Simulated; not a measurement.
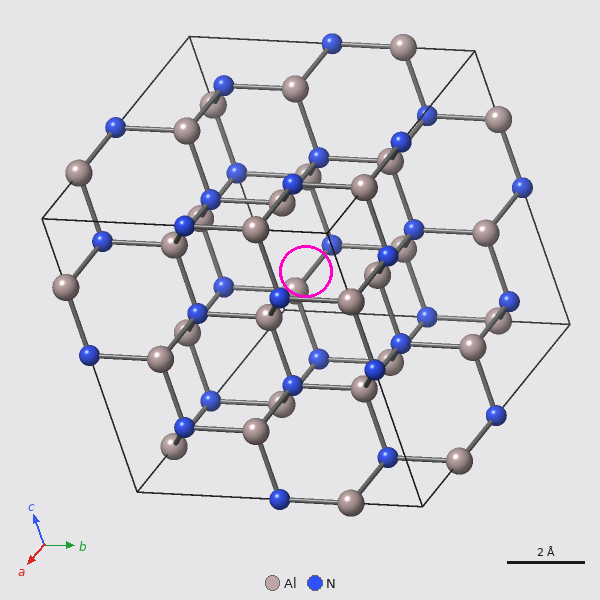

The figure gives a ball-and-stick picture of the atoms, viewed from a general direction. The wireframe shows the supercell. The host is AlN, in a cell of 32 sites, and the cell is neutral. A ring marks the defect's site.

> What defect is present?

A nitrogen vacancy. Around the empty site lie four Al at about 1.9 Å.

Theory: DFT PBE, scalar-relativistic, plane waves, PAW. Numerical settings: plane waves up to 420 eV, k-point mesh 4×4×4, Gaussian smearing of 0.01 eV, collinear spins.

> Does the defect carry a magnetic moment?

Yes, a net moment of 0.8 μB per cell in this solution, though bands are partly filled on the k-mesh, so it needn't be a moment of the defect.

The atoms were relaxed in the host's cell with DFT PBE, scalar-relativistic, plane waves, PAW.

The PBE relaxation behind this (31 atoms in its input) took 64 s on 4 threads of Arm Neoverse V1, with a peak memory of 1 GiB. The machine was shared, and the program was a development build.
